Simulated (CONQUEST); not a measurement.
## A series of single points on MgB2

System: MgB2 (P6/mmm, 6 atoms in the cell).
Method: Kohn-Sham DFT of a periodic cell, PBEsol, PseudoDojo NC PBEsol, no spin polarisation (CONQUEST 1.3).

The 7 runs differ only in the geometry, by an even scaling of the cell at fixed fractional positions. The structure derives from an entry of the Crystallography Open Database.

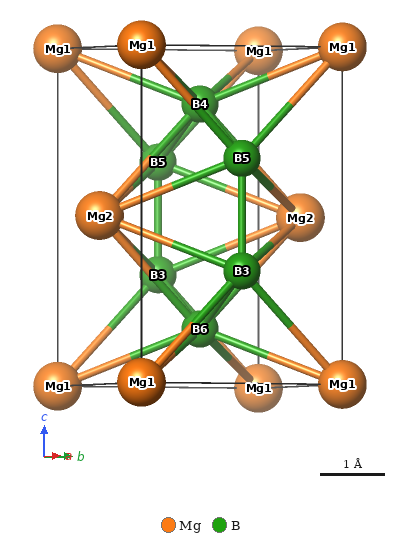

Figure 1. The structure of run 4 (ball-and-stick view of the cell of the calculation, seen at an oblique angle; atoms are numbered from 1 in the order of the input). An atom can appear more than once, as a periodic image.

**Input of run 4**
```
IO.Title MgB2
IO.Coordinates coords.dat
IO.FractionalAtomicCoords T
IO.Iprint 2
IO.Iprint_init 1
General.NumberOfSpecies 2
General.PseudopotentialType hamann
AtomMove.TypeOfRun static
AtomMove.FullStress T
Grid.PointsAlongX 32
Grid.PointsAlongY 36
Grid.PointsAlongZ 60
DM.SolutionMethod diagon
Diag.MPMesh T
Diag.GammaCentred T
Diag.MPMeshX 9
Diag.MPMeshY 8
Diag.MPMeshZ 5
Diag.kT 0.00183747
minE.SCTolerance 1e-6
SC.MaxIters 100
IO.AtomChargeOutput T
%block ChemicalSpeciesLabel
1 24.310 Mg
2 10.810 B
%endblock
```

Command:
```bash
OMP_NUM_THREADS=1 Conquest
```

Lattice vectors (Å) and fractional positions of run 4:
```
   3.085000    0.000000    0.000000
   0.000000    3.523000    0.000000
   0.000000    0.000000    5.343377
Mg  0.000000  0.000000  0.000000
Mg  0.500000  0.000000  0.500000
B   0.000000  0.500000  0.333333
B   0.500000  0.500000  0.833333
B   0.000000  0.500000  0.666667
B   0.500000  0.500000  0.166667
```

Run 2 has the same physical settings and fractional positions; its lattice vectors (Å) are:
```
   3.043306    0.000000    0.000000
   0.000000    3.475386    0.000000
   0.000000    0.000000    5.271160
```

**Results, with one run withheld**

| run | volume per atom (Å³) | free energy per atom, from the lowest run given (meV) | pressure (GPa) |
| --- | --- | --- | --- |
| 1 | 9.098 | 19.70 | 11.10 |
| 2 | 9.292 | ? | ? |
| 3 | 9.485 | 2.16 | 3.48 |
| 4 | 9.679 | 0.00 | 0.20 |
| 5 | 9.873 | 1.42 | −2.60 |
| 6 | 10.066 | 6.14 | −5.26 |
| 7 | 10.260 | 14.00 | −7.76 |

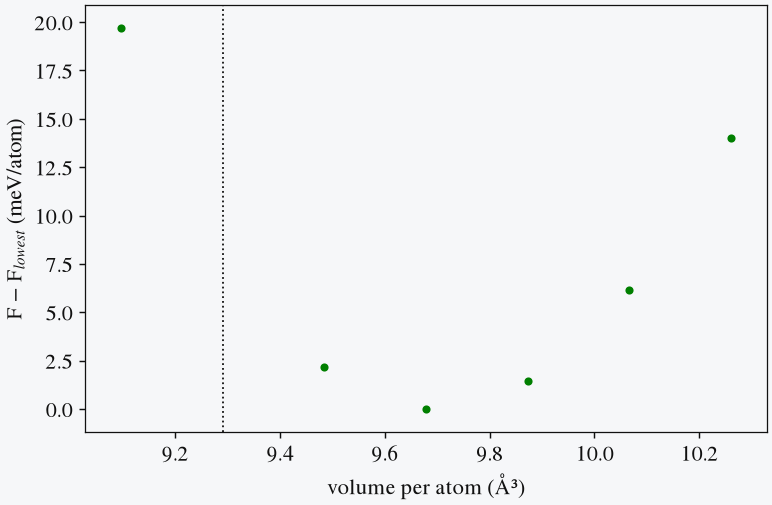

Figure 2. Free energy per atom of the runs given; the dotted line marks run 2.

What should run 2 give?

A cubic polynomial in V^(−2/3) (the Birch–Murnaghan form), fitted to the 6 runs given, misses them by at most 0.06 meV per atom. With x = V^(−2/3) − 0.21940 Å⁻², it reads F = −0.016123 − 223.64 x + 2.1429e+05 x² + 2.7807e+05 x³ (meV per atom). At run 2 it gives 8.60 meV per atom, and the run itself gives 8.62. The slope of the fit gives a pressure −dF/dV of 7.16 GPa there, and the run prints 7.21 GPa. The fit has its minimum at 9.696 Å³ per atom, where V d²F/dV² gives 153 GPa. Cell shape and fractional positions are held, so this is the stiffness under even scaling; the relaxed bulk modulus wasn't computed.

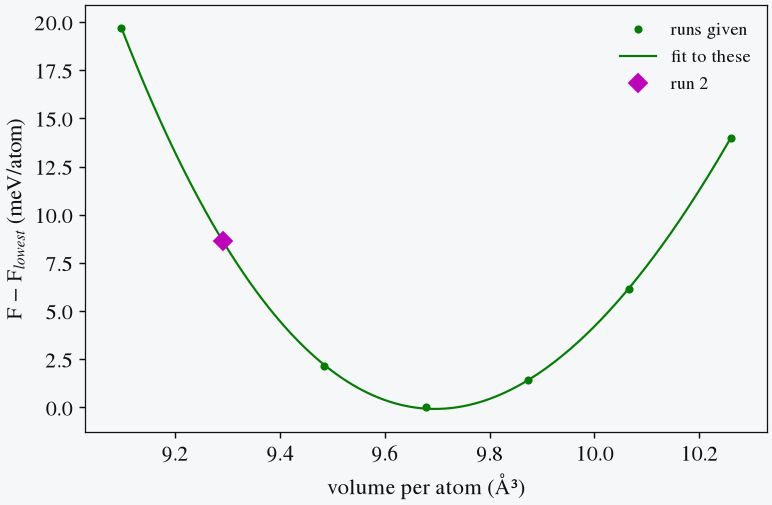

Figure 3. The fit and the withheld run.

**Some lines of the output (run 2)**
```
[...]
          DFT Total Energy                 :      -130.220224641307226 Ha
          Free Energy (E-TS)               :      -130.324719108404565 Ha
          DFT Total Energy                 :      -130.322850311786226 Ha
          Free Energy (E-TS)               :      -130.323710456232590 Ha
          DFT Total Energy                 :      -130.323169019632530 Ha
          Free Energy (E-TS)               :      -130.323573134052054 Ha
          DFT Total Energy                 :      -130.323186091458126 Ha
          Free Energy (E-TS)               :      -130.323569078575389 Ha
          DFT Total Energy                 :      -130.323188265735212 Ha
          Free Energy (E-TS)               :      -130.323569433551768 Ha
          DFT Total Energy                 :      -130.323188669286424 Ha
      | Free Energy as E-TS      =      -130.323569433551768 Ha
      |* DFT total energy        =      -130.323188669286424 Ha
    force: Average pressure:      7.20824012 GPa
```

Notes: With a small basis of atomic orbitals these values can differ much from converged plane-wave results.

Run times: 7 timed runs behind this (PBEsol equation of state) took 2 to 2.1 min of wall time each (median 2 min), on one thread of Intel Xeon Platinum 8488C (Sapphire Rapids). The hosts were shared with other jobs, which can slow a run.
